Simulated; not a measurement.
Mg₁₆SO₁₅ (cell with a defect)

```cif
data_structure
_symmetry_space_group_name_H-M 'P 1'
_symmetry_Int_Tables_number 1
_cell_length_a 7.3674
_cell_length_b 7.3674
_cell_length_c 7.3674
_cell_angle_alpha 109.471
_cell_angle_beta 109.471
_cell_angle_gamma 109.471
_cell_volume 307.84
loop_
_atom_site_label
_atom_site_type_symbol
_atom_site_fract_x
_atom_site_fract_y
_atom_site_fract_z
_atom_site_occupancy
Mg1 Mg 0.25000 0.73169 0.98169 1
Mg2 Mg 0.50000 0.75000 0.75000 1
Mg3 Mg 0.75000 0.75000 0.50000 1
Mg4 Mg 0.98169 0.00000 0.98169 1
Mg5 Mg 0.25000 0.00000 0.75000 1
Mg6 Mg 0.98169 0.73169 0.25000 1
Mg7 Mg 0.75000 0.25000 0.00000 1
Mg8 Mg 0.51831 0.00000 0.51831 1
Mg9 Mg 0.75000 0.00000 0.25000 1
Mg10 Mg 0.00000 0.25000 0.75000 1
Mg11 Mg 0.50000 0.50000 0.00000 1
Mg12 Mg 0.25000 0.26831 0.51831 1
Mg13 Mg 0.75000 0.50000 0.75000 1
Mg14 Mg 0.51831 0.26831 0.25000 1
Mg15 Mg 0.00000 0.50000 0.50000 1
Mg16 Mg 0.25000 0.50000 0.25000 1
S1 S 0.25000 0.00000 0.25000 1
O1 O 0.50405 0.00000 0.99595 1
O2 O 0.75000 0.00000 0.75000 1
O3 O 0.99595 0.25405 0.25000 1
O4 O 0.25000 0.25405 0.99595 1
O5 O 0.99595 0.00000 0.50405 1
O6 O 0.75000 0.50000 0.25000 1
O7 O 0.50405 0.25405 0.75809 1
O8 O 0.75809 0.25405 0.50405 1
O9 O 0.99595 0.49191 0.99595 1
O10 O 0.50405 0.74595 0.25000 1
O11 O 0.25000 0.50000 0.75000 1
O12 O 0.74191 0.74595 0.99595 1
O13 O 0.50405 0.50809 0.50405 1
O14 O 0.99595 0.74595 0.74191 1
O15 O 0.25000 0.74595 0.50405 1
```

These are results of DFT PBE, scalar-relativistic, plane waves, PAW, not measurements.

Question: What will maps of the valence pseudo-density and electron localisation function show?

Answer: Mg–O (1.97 Å): ρ is about 0.45 e/Å³ halfway; the ELF peaks at about 0.85 in the valence shell of O, 0.6 Å from its nucleus, and is about 0.30 at the midpoint: a largely ionic contact.
Mg–S (2.28 Å): ρ is about 0.45 e/Å³ halfway; the ELF peaks at about 0.90 in the valence shell of S, 0.9 Å from its nucleus, and falls to about 0.10 next to Mg; a largely ionic contact.

Question: Does the calculation make it a metal, or give it a gap?

Answer: It is gapped, with a Kohn–Sham gap of 5.8 eV at the computed k-points (the band edges may lie off the mesh, which would make the gap smaller).

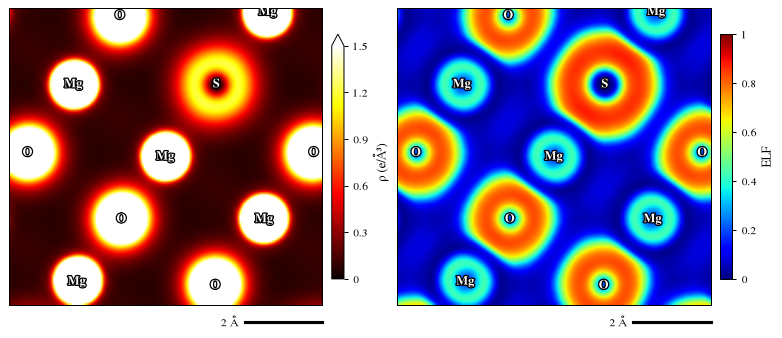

Computed valence pseudo-density and electron localisation function on the (001) plane of the calculation cell, in this order. 

The PBE relaxation behind this (32 atoms in its input) took 6.1 s (wall time) on 8 threads of Arm Neoverse V2, with a peak memory of 0.78 GiB. Command: `dft run input.yaml --threads 8 --pin off --max-ram 16384MiB --backend cpu --events-out ev --progress --plain --runs-dir out`. The host was shared, and the program was a development build.
